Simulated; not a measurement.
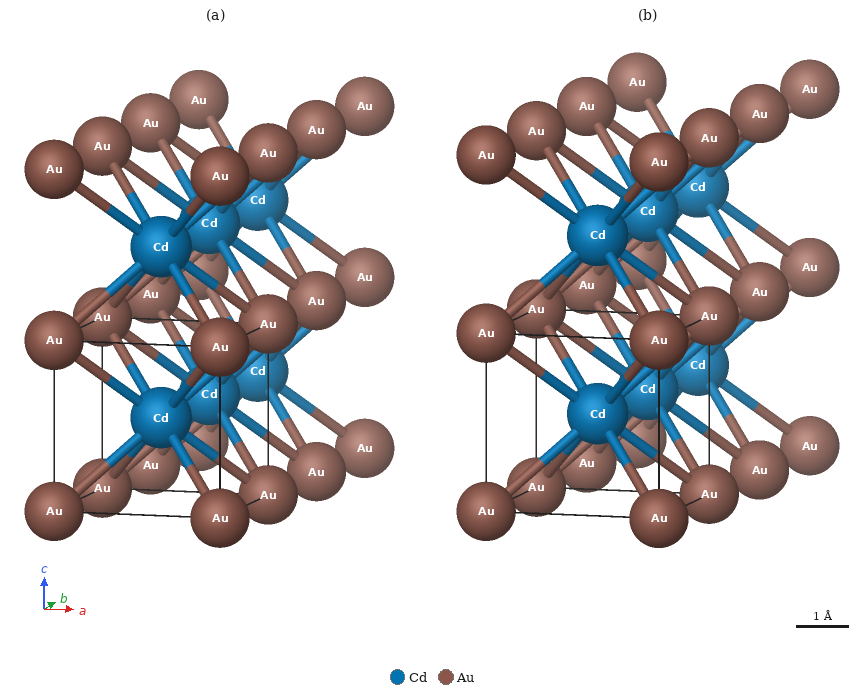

Left: a symmetric starting cell of CdAu. Right: the same structure after one change, at the same scale. The picture is a ball-and-stick view of the cell of the calculation, repeated 1 × 3 × 2 with one cell outlined, seen slightly off an axis.

Theory: DFT PBEsol, scalar-relativistic, plane waves, PAW. Settings: plane-wave cutoff 420 eV; k-point mesh 12 × 12 × 12; occupations gaussian; smearing width 0.1 eV; no spin polarisation.

Question: What distinguishes the right structure from the left one?

Answer: All lengths are scaled by +4.2 % (volume +13.2 %), the atoms keeping their fractional coordinates. No relaxation follows. The starting cell wasn't computed here and needn't be at equilibrium, so the pressure needn't be due to the change alone.

Question: How do the computed properties respond?

Answer: The pressure is −11.1 GPa (not all of it need come from the change, since the unchanged cell can be under pressure at this level too). All forces vanish by symmetry. Some distances before and after: Au–Cd 2.893 → 3.015 Å. The space group stays Pm-3m (No. 221).

Time and hardware: the PBEsol single point behind this (2 atoms in its input) took 5.9 s on one thread (processor not recorded). Launch command: `dft run input.yaml --threads 1 --pin off --max-ram 1331MiB --backend cpu --events-out ev --progress --plain --runs-dir out`. The program was a development build.
